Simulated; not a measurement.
## Electronic structure of Li$_{3}$TaO$_{4}$ in real space

```
Li Ta O
1.0
     4.08453    0.00000    0.00000
     0.00000    4.08453    0.00000
     0.00000    0.00000    8.50592
Li Ta O
6 2 8
Cartesian
  0.0000 0.0000 4.2530
  2.0423 2.0423 0.0000
  2.0423 0.0000 2.1265
  0.0000 2.0423 6.3794
  0.0000 2.0423 2.1265
  2.0423 0.0000 6.3794
  0.0000 0.0000 0.0000
  2.0423 2.0423 4.2530
  2.0423 0.0000 0.0000
  0.0000 2.0423 4.2530
  0.0000 0.0000 6.5858
  2.0423 2.0423 2.3328
  0.0000 2.0423 0.0000
  2.0423 0.0000 4.2530
  0.0000 0.0000 1.9201
  2.0423 2.0423 6.1731
```

Space group I4/mmm; a cell that goes back to a database of computed crystals (as listed there, or changed since), not necessarily the ambient phase.

Method: DFT PBEsol, scalar-relativistic, plane waves, PAW.

Core electrons are frozen (PAW), and the valence fields are smoothed inside the atomic spheres.

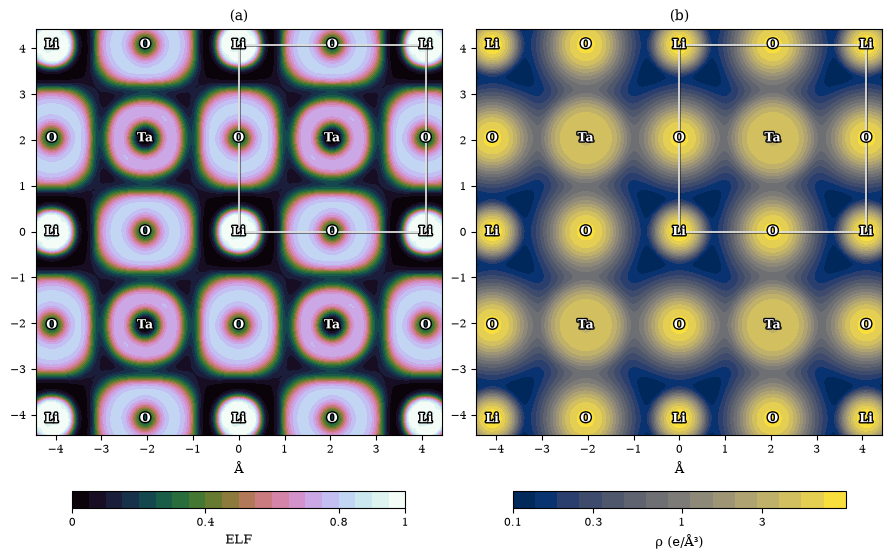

Figure 1. (a) ELF; (b) valence charge density (pseudo) on the (001) plane of the conventional cell.

Q: Interpret the plot.

A: The plane passes through Li, Ta and O nuclei.
Li–O (2.04 Å): ρ is about 0.3 e/Å³ halfway; the ELF peaks at about 0.80 in the valence shell of O, 0.6 Å from its nucleus, and falls to about 0.05 next to Li: a closed-shell, largely ionic contact.
Ta–O (2.04 Å): the density is about 0.76 e/Å³ at the midpoint; the ELF peaks at about 0.80 in the valence shell of O, 0.6 Å from its nucleus, and drops to about 0.20 between the two atoms: no localised pair shows between them.
Between the atoms the lowest density in this plane is 0.1 e/Å³.
The features right at Li and Ta lie inside the PAW spheres, where the map follows smoothed inner orbitals and isn't to be read closely.

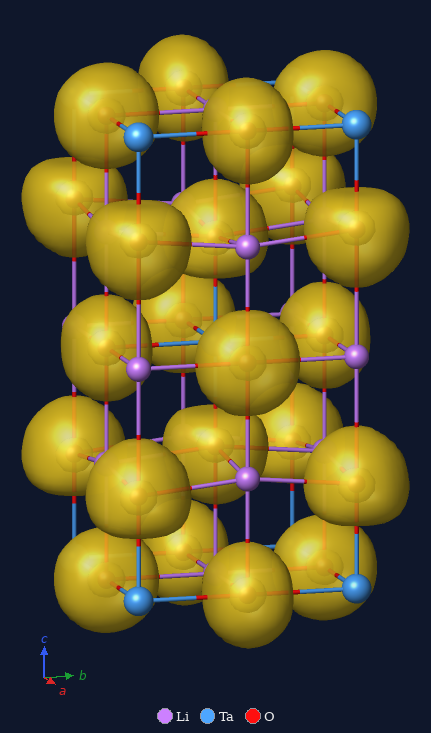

Figure 2. Isosurface of the electron localisation function at 0.65 (yellow), seen slightly off an axis. Core shells and regions of very low density are left out. Sticks mark near contacts.

Q: Describe the localisation domains.

A: The ELF exceeds this value in eight regions wrapped around O (the valence shell of each), counted in one cell of 16 atoms. Any copies at cell faces, edges or corners count once. Profiles from the grid: Ta–O (1.92 Å): the ELF peaks at about 0.80 in the valence shell of O, 0.6 Å from its nucleus, and drops to about 0.25 between the two atoms; no shared electron pair shows on this line.

Q: Metal or insulator at this level of theory?

A: It is gapped, with a Kohn–Sham gap of 1.6 eV on the k-point mesh, an upper bound to the gap of this method.

Time and hardware: a run of the PBEsol single point behind this (8 atoms in its input) took 8 s (wall time) on 2 threads of Arm Neoverse V2, with a peak memory of 0.47 GiB. The command was `dft run input.yaml --threads 2 --pin off --max-ram 5120MiB --backend cpu --events-out ev --progress --plain --runs-dir out`. The host was shared, so the time is rough. The program was a development build.
